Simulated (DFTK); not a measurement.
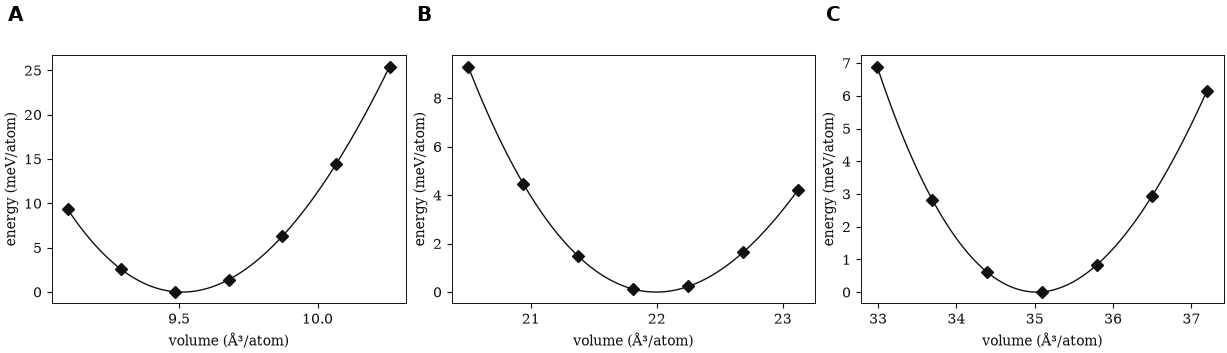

Each panel shows the energy against volume for one of these solids: MgB₂, P6/mmm (No. 191); NaCl, Fm-3m (No. 225); RbCl, Fm-3m (No. 225).

Method: plane-wave DFT, no spin polarisation; energies at scaled volumes of the given cell, shape and fractions fixed, counted from the fit's minimum, third-order Birch-Murnaghan fit (DFTK 0.8.2). Level: PBEsol.

Question: Match the panels to the solids.

Answer: A is MgB₂ (energy from 0.03 meV/atom to 25.39 meV/atom, V0 9.511 Å³/atom, B0 155 GPa); B is NaCl (energy from 0.12 meV/atom to 9.30 meV/atom, V0 22 Å³/atom, B0 25.8 GPa); C is RbCl (energy from 0.01 meV/atom to 6.89 meV/atom, V0 35.02 Å³/atom, B0 16.5 GPa).

For MgB₂, limits of the calculation: the atomic fractions, and in a volume scan the shape, are frozen while scaling, which makes layered, chain and framework solids too stiff.

Cost: 3 timed runs behind this (PBEsol equation of state; inputs of 2 to 3 atoms) needed 8.8 to 33 min of wall time each, on one thread of various AMD EPYC and Intel Xeon processors. Launch command: `julia --threads=1 run.jl`. The hosts were shared, so the times are rough.
